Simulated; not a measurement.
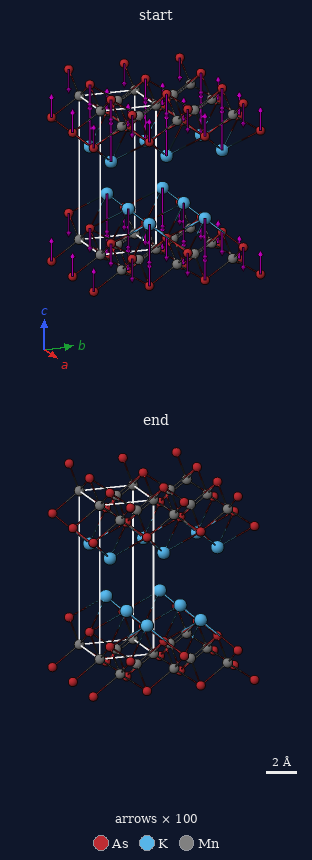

The structure of solid KMnAs (built on the KMnAs-type type) before (top) and after (bottom) a relaxation, at one scale. The purple arrows give the displacements (the part carried along by the change of the cell is left out), magnified 100 times.

Style: ball-and-stick. Shown: the cell of the calculation, repeated 2 × 2 × 1 with one cell outlined, slightly off an axis.

Case: volume × 0.960.

All numbers below come from an electronic-structure code, DFT PBE, spin-orbit coupling, plane waves, PAW.

The input:
```yaml
crystal:
  lattice:
    - [4.0957296951, 0.0, 0.0]
    - [0.0, 4.0957296951, 0.0]
    - [0.0, 0.0, 10.2993827679]
  atoms:
    - { symbol: As, position: [0.5, 0.0, 0.1306357608] }
    - { symbol: As, position: [0.0, 0.5, 0.8693642392] }
    - { symbol: K, position: [0.5, 0.0, 0.7007950669] }
    - { symbol: K, position: [0.0, 0.5, 0.2992049331] }
    - { symbol: Mn, position: [0.5, 0.5, 0.0], spin: 3.19, spin_axis: [0.0, 0.0, 1.0] }
    - { symbol: Mn, position: [0.0, 0.0, 0.0], spin: 3.19, spin_axis: [0.0, 0.0, 1.0] }
basis:
  ecutwfc: 420
  ecutrho_ratio: 4
kpoints:
  mp_grid: { grid: [6, 6, 4] }
hamiltonian:
  xc: pbe
scf:
  occupations: { method: gaussian, width: 0.05 }
output:
  forces: true
  stress: true
  eigenvalues: true
  populations: true
magnetization:
  noncollinear: true
  spin_orbit: true
relax:
  f_tol: 0.01
  max_steps: 40
  cell: { stress_tol: 0.1, fix: [volume] }
```

Run as
```bash
dft run input.yaml --threads 4 --pin off --max-ram 7168MiB --backend cpu --events-out ev --progress --plain --runs-dir out
```

What changed between the two?

The run was cut off at its time limit before the relaxation converged, so the last structure is only a point on the way. The largest moves relative to the cell, 0.031 Å, are those of K3 and K4. K3 goes along +c. Largest moves by element: K 0.031 Å, As 0.018 Å. Mn stays in place. The drawn cell changes at constant volume: a = b 4.096 → 3.960 Å (−3.3 %), c 10.299 → 11.019 Å (+7.0 %). Among the contacts that change: As1–K4 3.377 → 3.353 Å, As1–Mn5 2.450 → 2.437 Å. Bond angles that change, for instance: As1–K4–As1 118.1° → 113.3°, As1–Mn5–As1 113.4° → 108.6°, As1–Mn5–As2 107.5° → 109.9°. The space group stays P4/nmm (No. 129). Over 2 geometry steps the energy falls by 20.4 meV per atom. Largest force component: 0.053 eV/Å at the start, 0.16 eV/Å at the end. Pressure: −0.76 GPa at the start and −1.37 GPa at the end. The run took 3.6 min on 4 threads of Intel(R) Xeon(R) 6975P-C (Granite Rapids), on a shared host, peak memory 1.9 GiB.
